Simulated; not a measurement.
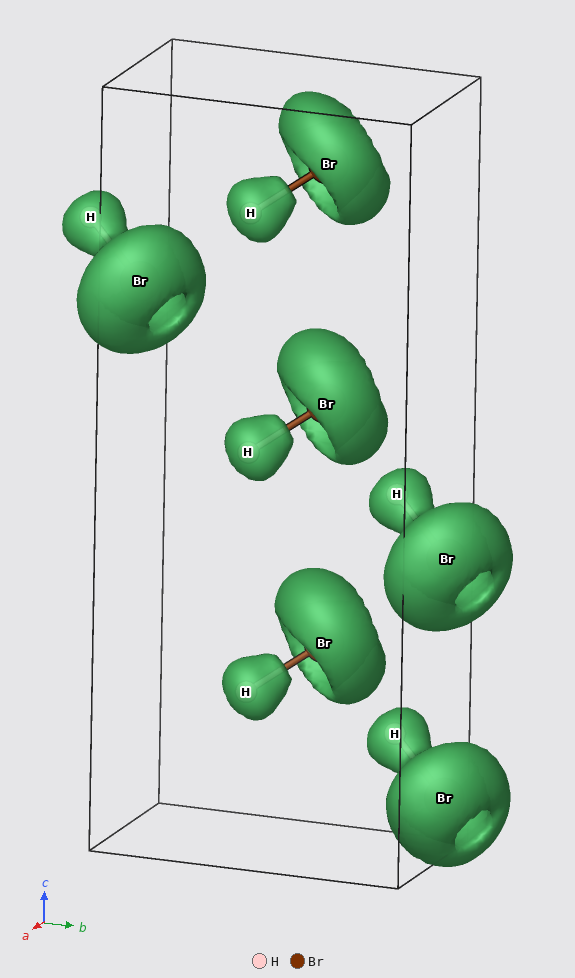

HBr. Isosurface of the electron localisation function at 0.85 (green), seen slightly off an axis. Core shells and regions of very low density are left out. Sticks mark near contacts.

Space group P1; not relaxed (largest force 0.8 eV/Å).

All numbers below come from DFT PBEsol, scalar-relativistic, plane waves, PAW.

In a PAW calculation such maps are meaningful between the atoms, not at the nuclei.

> Identify the bonds, lone pairs and shells in this picture.

The surface consists of six regions around hydrogen nuclei, four rings or bowls of non-bonding electrons around Br and two regions wrapped around Br (the valence shell of each), counted in one cell of 12 atoms. Any copies at cell faces, edges or corners count once. Along the contacts the grid gives the following. Br–H (1.50 Å): the ELF climbs to about 1 towards the hydrogen, as it does in any bond to H: a covalent bond by its length.

> Metal or insulator at this level of theory?

It is gapped, with a Kohn–Sham gap of 4.7 eV on the k-point mesh (the band edges may lie off the mesh, which would make the gap smaller).

Timing: the PBEsol single point behind this (12 atoms in its input) took 4.4 s (wall time) on 2 threads of AMD EPYC 9R45 (Zen 5), with a peak memory of 0.6 GiB. Command: `dft run input.yaml --threads 2 --pin off --max-ram 5120MiB --backend cpu --events-out ev --progress --plain --runs-dir out`. The host was shared, and the program was a development build.
